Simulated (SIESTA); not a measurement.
# A series of single points on GaAs

System: GaAs (2 atoms in the cell).
Method: Kohn-Sham DFT of a periodic cell, PBE, PseudoDojo 0.4 standard, converted to PSML, no spin polarisation (SIESTA 5.4.2).

The 7 runs differ only in the geometry, by an even scaling of the cell at fixed fractional positions. The structure derives from a Materials Project entry.

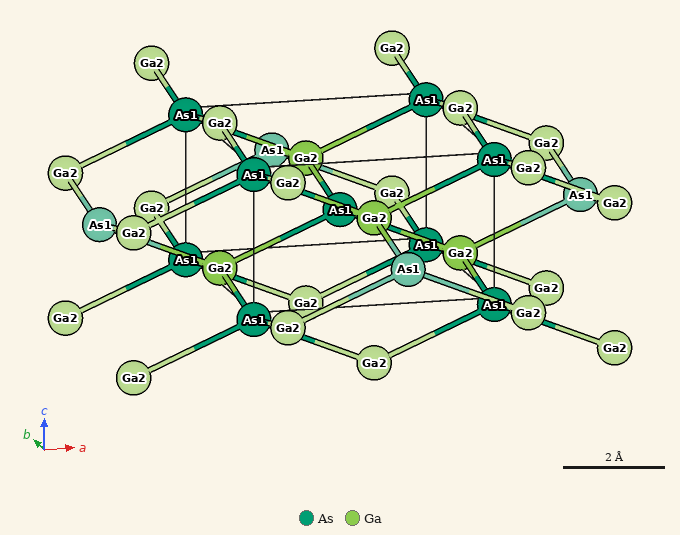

Figure 1. The structure of run 4 (ball-and-stick view of the cell 2 times as large as that of the calculation, set on its symmetry axes, seen slightly off an axis; neighbours outside the cell are drawn fainter; atoms are numbered from 1 in the order of the input).

## Input of run 4
```
SystemName                      GaAs
SystemLabel                     GaAs
NumberOfSpecies                 2
NumberOfAtoms                   2
%block ChemicalSpeciesLabel
  1  33 As
  2  31 Ga
%endblock ChemicalSpeciesLabel

LatticeConstant                 1.0 Ang
%block LatticeVectors
    -2.4780500000     2.6317040000     1.4848330000
     2.4780500000    -2.6317040000     1.4848330000
     2.4780500000     2.6317040000    -1.4848330000
%endblock LatticeVectors
AtomicCoordinatesFormat         Fractional
%block AtomicCoordinatesAndAtomicSpecies
     0.9524160000     0.9524160000     0.0000000000  1  As
     0.6020630000     0.1020630000     0.5000000000  2  Ga
%endblock AtomicCoordinatesAndAtomicSpecies

%block kgrid.MonkhorstPack
   10   0   0  0.0
    0  10   0  0.0
    0   0  10  0.0
%endblock kgrid.MonkhorstPack
XC.Functional                   GGA
XC.Authors                      PBE
PAO.BasisSize                   DZP
PAO.EnergyShift                 0.002 Ry
Mesh.Cutoff                     800 Ry
OccupationFunction              FD
ElectronicTemperature           0.05 eV
MaxSCFIterations                120
SCF.MustConverge                false
SCF.Mixer.Method                Pulay
SCF.Mixer.Weight                0.25
SCF.Mixer.History               8
SCF.DM.Tolerance                5.0e-05
SCF.H.Tolerance                 1.0e-03 eV
WriteForces                     true
Charge.Mulliken                 end
%block PAO.Basis
  Ga 4
  n=4 0 2
    6.858 0.000
  n=4 1 2
    9.500 0.000
  n=3 2 1
    3.752
  n=4 2 1
    9.500
%endblock PAO.Basis
```

Command:
```bash
siesta GaAs.fdf > GaAs.out 2>&1
```

Lattice vectors (Å) and fractional positions of run 4:
```
  -2.478050    2.631704    1.484833
   2.478050   -2.631704    1.484833
   2.478050    2.631704   -1.484833
As  0.952416  0.952416 -0.000000
Ga  0.602063  0.102063  0.500000
```

Run 6 differs from it as follows:
```diff
-    -2.4780500000     2.6317040000     1.4848330000
-     2.4780500000    -2.6317040000     1.4848330000
-     2.4780500000     2.6317040000    -1.4848330000
+    -2.5106596606     2.6663356557     1.5043725171
+     2.5106596606    -2.6663356557     1.5043725171
+     2.5106596606     2.6663356557    -1.5043725171
```

## Results, with one run withheld

| run | volume per atom (Å³) | free energy per atom, from the lowest run given (meV) | pressure (GPa) |
| --- | --- | --- | --- |
| 1 | 18.205 | 44.51 | 8.06 |
| 2 | 18.592 | 27.42 | 6.14 |
| 3 | 18.979 | 14.72 | 4.41 |
| 4 | 19.367 | 6.01 | 2.83 |
| 5 | 19.754 | 0.94 | 1.41 |
| 6 | 20.141 | ? | ? |
| 7 | 20.529 | 0.00 | −0.93 |

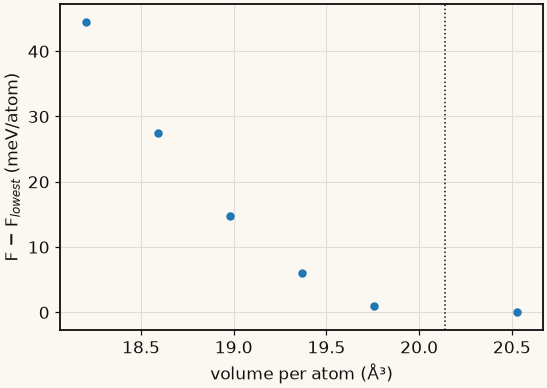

Figure 2. Free energy per atom of the runs given; the dotted line marks run 6.

Estimate the energy of run 6 from the others.

A cubic polynomial in V^(−2/3) (the Birch–Murnaghan form), fitted to the 6 runs given, misses them by at most 0.02 meV per atom. With x = V^(−2/3) − 0.13940 Å⁻², it reads F = 9.0197 + 4419 x + 4.9196e+05 x² + 1.1205e+06 x³ (meV per atom). At run 6 it gives −0.98 meV per atom, and the run itself gives −0.94. The slope of the fit gives a pressure −dF/dV of 0.17 GPa there, and the run prints 0.18 GPa. The fit has its minimum at 20.197 Å³ per atom, where V d²F/dV² gives 61.1 GPa. Cell shape and fractional positions are held, so this is the stiffness under even scaling; the relaxed bulk modulus wasn't computed.

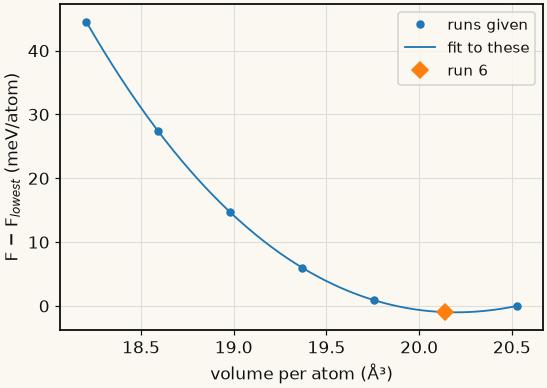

Figure 3. The fit and the withheld run.

## Some lines of the output (run 6)
```
[...]
outcell: Cell volume (Ang**3)        :     40.2827
stepf: Fermi-Dirac step function
siesta: Etot    =     -4966.306387
siesta: FreeEng =     -4966.314483
        iscf     Eharris(eV)        E_KS(eV)     FreeEng(eV)     dDmax    Ef(eV) dHmax(eV)
siesta: E_KS(eV) =            -4966.3993
siesta: E_KS - E_eggbox =     -4966.3993
siesta: Etot    =     -4966.399294
siesta: FreeEng =     -4966.408689
siesta:         Fermi =      -4.881280
siesta: Cell volume =         40.282651 Ang**3
    Orbital volume contribution        =           2.914742 eV
```

Notes: Points of doubt noted for this run: mulliken charges of long orbitals. With a small basis of atomic orbitals these values can differ much from converged plane-wave results.

Cost: 7 timed runs behind this (PBE single point; inputs of 2 atoms) needed 3.1 to 4 min of wall time each (median 3.7 min), on one thread of Arm Neoverse V1. The hosts were shared, so the times are rough.
